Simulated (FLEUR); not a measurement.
# Energy of AlN along an even scaling of the cell

System: AlN (P6₃/mmc, 4 atoms in the cell).
Method: Kohn-Sham DFT of a periodic cell, PBE, all-electron, no spin polarisation (FLEUR MaX-R8.1 (patched build s14)).

The 7 runs differ only in the geometry, by an even scaling of the cell at fixed fractional positions. The structure derives from a Materials Project entry.

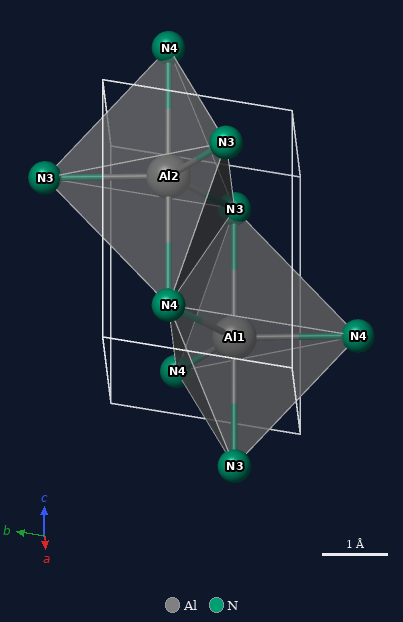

Figure 1. The structure of run 4 (polyhedral view of the cell of the calculation, seen at an oblique angle; polyhedra are completed across the faces of the cell; atoms are numbered from 1 in the order of the input).

### Input of run 4
```
<?xml version="1.0" encoding="UTF-8" standalone="no"?>
<fleurInput fleurInputVersion="0.39">
   <comment>
      AlN                                                                                                 
   </comment>
   <calculationSetup>
      <cutoffs Kmax="4.6" Gmax="14.3" GmaxXC="14.3" numbands="0"/>
      <scfLoop itmax="60" minDistance="0.00001" maxIterBroyd="15" imix="Anderson" alpha="0.05" precondParam="0.0" spinf="2.0"/>
      <coreElectrons ctail="T" frcor="F" kcrel="0" coretail_lmax="0"/>
      <xcFunctional name="pbe" relativisticCorrections="F"/>
      <magnetism jspins="1"/>
      <soc l_soc="F" theta="0.0" phi="0.0" spav="F"/>
      <expertModes spex="0" secvar="F"/>
      <geometryOptimization l_f="T" forcealpha="1.0" forcemix="BFGS" epsdisp="0.0005" epsforce="0.0002"/>
      <ldaU l_linMix="F" mixParam="0.05" spinf="1.0"/>
   </calculationSetup>
   <cell>
      <bzIntegration valenceElectrons="32.0" mode="hist" fermiSmearingEnergy="0.00183747">
         <kPointListSelection listName="default-1"/>
         <!-- k-points included here -->
         <xi:include xmlns:xi="http://www.w3.org/2001/XInclude" href="kpts.xml"> </xi:include>
      </bzIntegration>
      <!-- symmetry operations included here -->
      <xi:include xmlns:xi="http://www.w3.org/2001/XInclude" href="sym.xml"> </xi:include>
      <bulkLattice scale="1.0">
         <bravaisMatrix>
            <row-1>    6.2589916449783676     0.0000000000000000     0.0000000000000000</row-1>
            <row-2>   -3.1294958224891838     5.4204457666765755     0.0000000000000000</row-2>
            <row-3>    0.0000000000000000     0.0000000000000000     7.9133471995083493</row-3>
         </bravaisMatrix>
      </bulkLattice>
   </cell>
   <atomSpecies>
      <species name="Aluminum (Al)" element="Al" atomicNumber="13">
         <mtSphere radius="1.74" gridPoints="593" logIncrement="0.019"/>
         <atomicCutoffs lmax="7" lnonsphr="5"/>
         <electronConfig flipSpins="F">
            <coreConfig>(1s1/2)</coreConfig>
            <valenceConfig>(2s1/2) (2p1/2) (2p3/2) (3s1/2) (3p1/2) (3p3/2)</valenceConfig>
            <stateOccupation state="(3p1/2)" spinUp="0.166667" spinDown="0.166667"/>
            <stateOccupation state="(3p3/2)" spinUp="0.333333" spinDown="0.333333"/>
         </electronConfig>
         <energyParameters s="3" p="3" d="3" f="4"/>
         <lo type="SCLO" l="0" n="2" eDeriv="0"/>
         <lo type="SCLO" l="1" n="2" eDeriv="0"/>
         <lo type="SCLO" l="2" n="3" eDeriv="2"/>
         <lo type="SCLO" l="3" n="4" eDeriv="2"/>
      </species>
      <species name="Nitrogen (N)" element="N" atomicNumber="7">
         <mtSphere radius="1.51" gridPoints="513" logIncrement="0.02"/>
         <atomicCutoffs lmax="6" lnonsphr="4"/>
         <electronConfig flipSpins="F">
            <coreConfig>(1s1/2)</coreConfig>
            <valenceConfig>(2s1/2) (2p1/2) (2p3/2)</valenceConfig>
            <stateOccupation state="(2p1/2)" spinUp="0.500000" spinDown="0.500000"/>
            <stateOccupation state="(2p3/2)" spinUp="1.000000" spinDown="1.000000"/>
         </electronConfig>
         <energyParameters s="2" p="2" d="3" f="4"/>
         <lo type="SCLO" l="0" n="2" eDeriv="2"/>
         <lo type="SCLO" l="1" n="2" eDeriv="2"/>
         <lo type="SCLO" l="2" n="3" eDeriv="2"/>
      </species>
   </atomSpecies>
   <atomGroups>
      <atomGroup species="Aluminum (Al)">
         <relPos label="                   1">-1.000/3.000 1.000/3.000 1.000/4.000</relPos>
         <relPos label="                   2">1.000/3.000 -1.000/3.000 -1.000/4.000</relPos>
         <force calculate="T" relaxXYZ="TTT"/>
      </atomGroup>
      <atomGroup species="Nitrogen (N)">
         <relPos label="                   3">-1.000/3.000 1.000/3.000 -1.000/4.000</relPos>
         <relPos label="                   4">1.000/3.000 -1.000/3.000 1.000/4.000</relPos>
         <force calculate="T" relaxXYZ="TTT"/>
      </atomGroup>
   </atomGroups>
   <output dos="F" band="F" slice="F">
      <checks vchk="F" cdinf="F"/>
      <bandDOS minEnergy="-.5*Htr" maxEnergy="0.5*Htr" sigma="0.015" storeEVData="T"/>
      <vacuumDOS vacdos="F" integ="F" star="F" nstars="0" locx1="0.0" locy1="0.0" locx2="0.0" locy2="0.0" nstm="0" tworkf="0.0"/>
      <unfoldingBand unfoldBand="F" supercellX="1" supercellY="1" supercellZ="1"/>
      <plotting iplot="0" polar="F">
         <plot TwoD="T" vec1="  1.0  0.0  0.0" vec2="  0.0  1.0  0.0" vec3="  0.0  0.0  1.0" zero="  0.0  0.0  0.0" file="plot"/>
      </plotting>
      <chargeDensitySlicing numkpt="0" minEigenval="0.0" maxEigenval="0.0" nnne="0" pallst="F"/>
      <specialOutput eonly="F"/>
      <magneticCircularDichroism mcd="F" energyLo="-10.0" energyUp="0.0"/>
   </output>
  <!-- We include the file relax.xml here to enable relaxations (see documentation) -->
  <xi:include xmlns:xi="http://www.w3.org/2001/XInclude" href="relax.xml"> <xi:fallback/> </xi:include>
</fleurInput>
```

Command:
```bash
inpgen -f crystal.txt -profile fastHighL; fleur
```

Run 5 has the same physical settings and fractional positions; its lattice vectors (Å) are:
```
   3.334051    0.000000    0.000000
  -1.667025    2.887373    0.000000
   0.000000    0.000000    4.215296
```

### Results, with one run withheld

```tsv
run	volume per atom (Å³)	free energy per atom, from the lowest run given (meV)	gap on the mesh (eV)
1	9.349	26.68	3.73
2	9.548	11.70	3.57
3	9.747	2.98	3.42
4	9.946	0.00	3.27
5	10.145	?	?
6	10.344	8.86	2.97
7	10.543	20.04	2.82
```

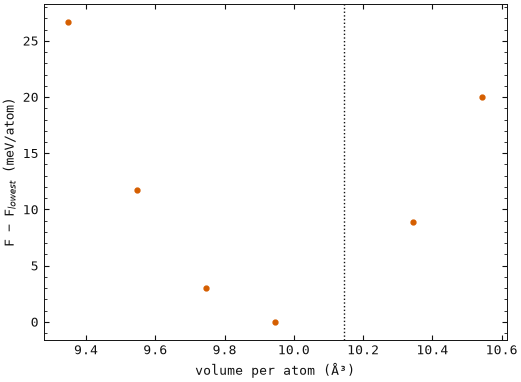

Figure 2. Free energy per atom of the runs given; the dotted line marks run 5.

What should run 5 give?

A cubic polynomial in V^(−2/3) (the Birch–Murnaghan form), fitted to the 6 runs given, misses them by at most 0.05 meV per atom. With x = V^(−2/3) − 0.21692 Å⁻², it reads F = 0.19426 + 564.5 x + 3.091e+05 x² − 2.457e+05 x³ (meV per atom). At run 5 it gives 2.07 meV per atom, and the run itself gives 2.05. The fit has its minimum at 9.961 Å³ per atom, where V d²F/dV² gives 207 GPa. Cell shape and fractional positions are held, so this is the stiffness under even scaling; the relaxed bulk modulus wasn't computed. The gap on the mesh goes, without turning, from 3.73 eV in run 1 to 2.82 eV in run 7; run 5 has 3.12 eV. These are gaps of this functional on this mesh, which can miss the band edges; they aren't the measured gap.

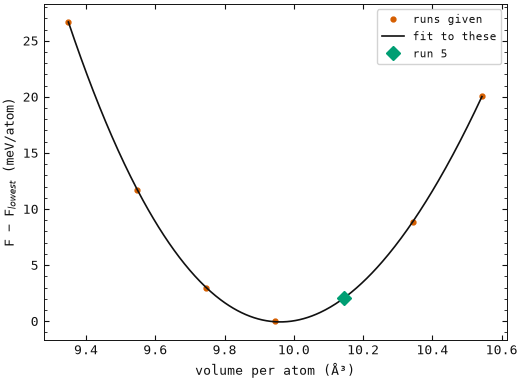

Figure 3. The fit and the withheld run.

### Output (run 5)
```
Welcome to FLEUR        (www.flapw.de)
      MaX-Release 8.1          (www.max-centre.eu)

 ========== k-point set info ==========
 Selected k-point list: default-1
 k-point list type: mesh
 9 x 9 x 7
 Number of k points: 48

 ------------Calculation Setup---------------------------
 Number of OMP-threads    :            1
 Number of basis functions:          573
 Approximate size of matrices (H+S) per k-point:         0.005 GB
 --------------------------------------------------------

 Iteration:     1   Distance:      26.77425046 me/bohr^3

 Iteration:     2   Distance:      23.20857616 me/bohr^3

 Iteration:     3   Distance:       7.76019089 me/bohr^3

 Iteration:     4   Distance:       4.64035363 me/bohr^3

 Iteration:     5   Distance:       0.62522746 me/bohr^3

 Iteration:     6   Distance:       0.60029789 me/bohr^3

 Iteration:     7   Distance:       0.12867046 me/bohr^3

 Iteration:     8   Distance:       0.08870019 me/bohr^3

 Iteration:     9   Distance:       0.02192821 me/bohr^3

 Iteration:    10   Distance:       0.00217944 me/bohr^3

 Iteration:    11   Distance:       0.00169930 me/bohr^3

 Iteration:    12   Distance:       0.00011011 me/bohr^3

 Iteration:    13   Distance:       0.00005874 me/bohr^3

 Iteration:    14   Distance:       0.00000644 me/bohr^3

 ********************************************************************
 Run finished successfully
 Stop message:
   all done
 ********************************************************************
```

Wall times with 4 atoms in the input: PBE equation of state (6 runs), 30 to 42 s each; PBE single point, 57 s. They ran on one thread of Intel Xeon Platinum 8488C (Sapphire Rapids). The times give a sense of scale, and aren't a controlled comparison. The hosts were shared with other jobs, which can slow a run.
